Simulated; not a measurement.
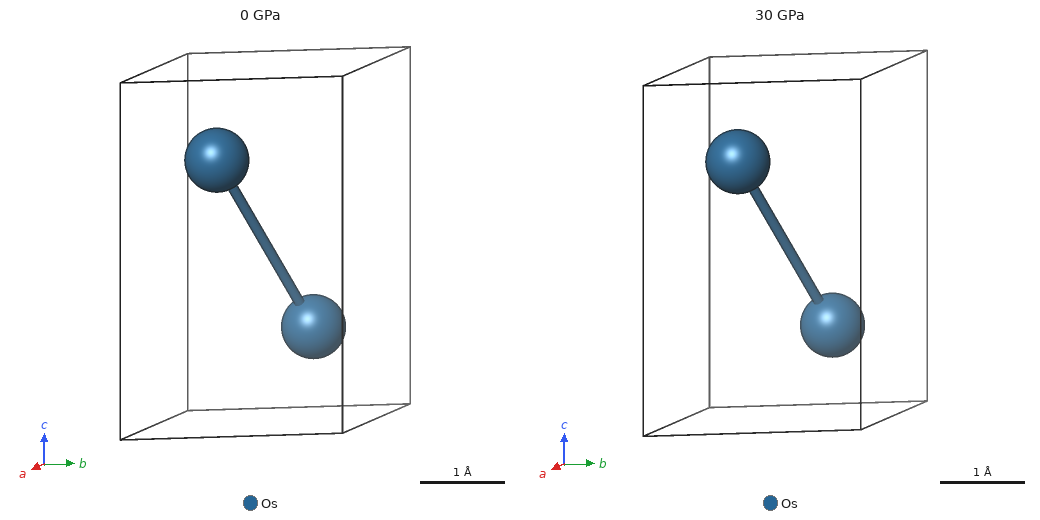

Os, hexagonal close-packed (Mg type), space group P6₃/mmc (No. 194), relaxed (cell and atoms) under a series of hydrostatic pressures; the conventional cell is drawn at the lowest and the highest, to one scale (sticks follow a distance rule). The start was a structure as deposited in the Crystallography Open Database.

Alike in all runs: unnamed code; functional PBEsol; potentials built-in PAW; cutoff 420 eV; k mesh 11 × 11 × 6 on the run's cell of 2 atoms; occupations fermi-dirac, width 0.05 eV; no spin polarisation; no spin-orbit coupling.

```tsv
pressure (GPa)	volume (Å³/atom)	a (Å)	c (Å)
0.0	13.895	2.728	4.312
2.0	13.831	2.724	4.306
5.0	13.738	2.717	4.297
10.0	?	?	?
20.0	13.323	2.688	4.257
30.0	13.082	2.671	4.233
```

Question: What equation of state do the given rows imply, and what volume does it predict for the missing row?

Answer: The fit gives V0 = 13.90 Å³/atom, B0 = 431 GPa and B0′ = 4.7, which puts the volume at 10.0 GPa at 13.59 Å³/atom. The run gave volume 13.592 Å³/atom; a 2.707 Å; c 4.283 Å.

Question: Which axis yields most up to 30 GPa?

Answer: The a axis: a −2.1 %, c −1.8 %, against −5.9 % in volume.

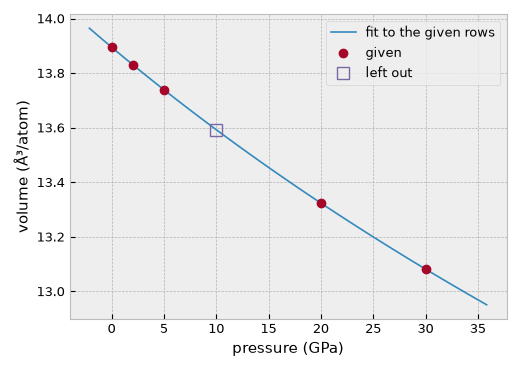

Volume against pressure, with the fit. The structure was kept in its own symmetry, so a change to another phase within this range wouldn't be seen.

Caveat: the plane-wave basis is chosen anew once the cell has moved, so the energies of steps on either side of that aren't comparable; spin-orbit coupling is left out, which matters for Os, if less for volumes and forces than for levels.

Time and hardware: 6 timed runs behind this (PBEsol cell relaxation; inputs of 2 atoms) took 5.4 to 8.6 s of wall time each (median 6 s), on 2 threads of Arm Neoverse V1. Launch command: `dft run input.yaml --threads 2 --pin off --max-ram 5632MiB --backend cpu --events-out ev --progress --plain --runs-dir out`. The hosts were shared, and the program was a development build.
